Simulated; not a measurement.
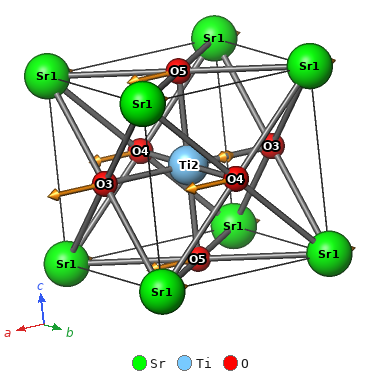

The system is SrTiO3 (Pm-3m, No. 221; 5 atoms in the cell); the picture shows the reference structure; orange arrows give the pattern of the mode. The energy is mapped over a normal mode and a strain (zone-centre modes of the 5-atom cell of this scan) (x, y and z along the cube axes). The first coordinate is: amplitude of mode 1 (141i cm⁻¹), largest displacement in the unstrained cell; the second: strain +e along z and -e/2 along x and y. Nothing is relaxed (the pattern is fixed in fractional coordinates). The scan uses an 11 × 7 grid; 42 points were computed and 35 follow by symmetry. Points are written as (first, second). All energies are given in meV per cell relative to the relaxed high-symmetry cell. All numbers below come from an electronic-structure code, DFT PBE, scalar-relativistic, plane waves, PAW. Settings: cutoff 520 eV, k-mesh 8×8×8, gaussian smearing 0.05 eV, no spin polarisation.

Its coordinates:

```xyz
5
Lattice="3.9364 0.0000 0.0000 0.0000 3.9364 0.0000 0.0000 0.0000 3.9364" Properties=species:S:1:pos:R:3 pbc="T T T"
Sr    0.0000    0.0000    0.0000
Ti    1.9682    1.9682    1.9682
O     0.0000    1.9682    1.9682
O     1.9682    0.0000    1.9682
O     1.9682    1.9682    0.0000
```

The input of one point:

```yaml
crystal:
  lattice:
    - [3.9364094381, 0.0, 0.0]
    - [0.0, 3.9364094381, 0.0]
    - [0.0, 0.0, 3.9364094381]
  atoms:
    - { symbol: Sr, position: [0.0020505763, 0.0, 0.0] }
    - { symbol: Ti, position: [0.5096807686, 0.5, 0.5] }
    - { symbol: O, position: [-0.0146326242, 0.5, 0.5] }
    - { symbol: O, position: [0.4872194045, 0.0, 0.5] }
    - { symbol: O, position: [0.4872194045, 0.5, 0.0] }
basis:
  ecutwfc: 520.0
kpoints:
  mp_grid: { grid: [8, 8, 8] }
hamiltonian:
  xc: pbe
  pseudopotentials: { kind: paw, paw: { folder: soft_1 } }
scf:
  occupations: { method: gaussian, width: 0.05 }
output:
  forces: true
  stress: true
  eigenvalues: true
  write_density: true
  write_potential: true
  elf: true
  volumetric_format: npy
```

Range: amplitude of mode 1 (141i cm⁻¹), largest displacement in the unstrained cell from −0.096 to 0.096 Å; strain +e along z and -e/2 along x and y from −7.00 to 7.00 %.

### What landscape does the calculation give?

The lowest grid point is at (−0.058 Å, 0.00 %), −3.5 meV from the relaxed high-symmetry cell; the map holds 2 wells of about this depth. It is the only kind of minimum in the scanned range. The highest grid point, (0.000 Å, −7.00 %), lies 367 meV above the lowest. On the interpolated surface the easiest way out of the lowest well to a well of about the same depth near (0.058 Å, 0.00 %) passes a barrier of about 3.8 meV, counted from the interpolated bottom of the well. The reference (Pm-3m) is not the lowest structure on this map: a distortion lowers the energy (space group P4mm at the lowest grid point). The gap on the k-mesh is 1.9 eV at the lowest point and runs from 1.7 to 2.0 eV over the map.

```csv
"second ↓, first →",−0.096,−0.077,−0.058,−0.038,−0.019,0.000,0.019,0.038,0.058,0.077,0.096
7.00,340,308,289,278,274,272,274,278,289,308,340
4.67,171,147,134,127,125,124,125,127,134,147,171
2.33,60,43,35,32,32,32,32,32,35,43,60
0.00,9,−1,−3,−3,−1,0,−1,−3,−3,−1,9
−2.33,24,22,25,30,34,35,34,30,25,22,24
−4.67,118,124,133,142,148,151,148,142,133,124,118
−7.00,305,320,336,350,360,364,360,350,336,320,305
```

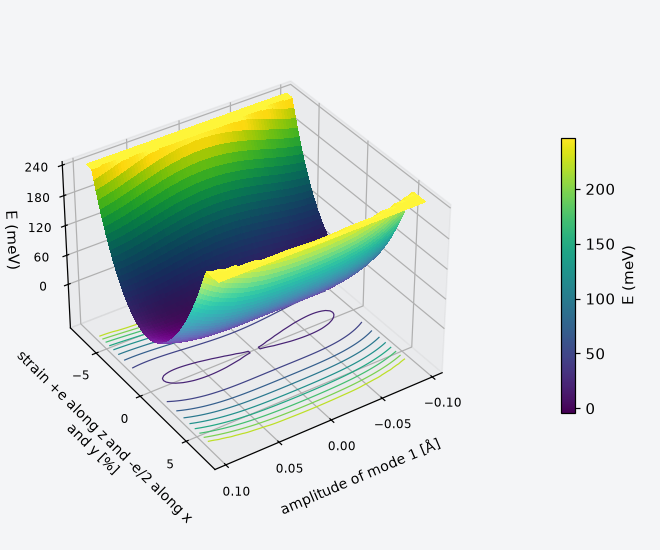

The picture shows a relief with its contours projected below, the highest walls cut off. Between grid points the surface is interpolated.

The whole map (42 points run) took 15 min on 2 threads of Arm Neoverse N1 (shared host).
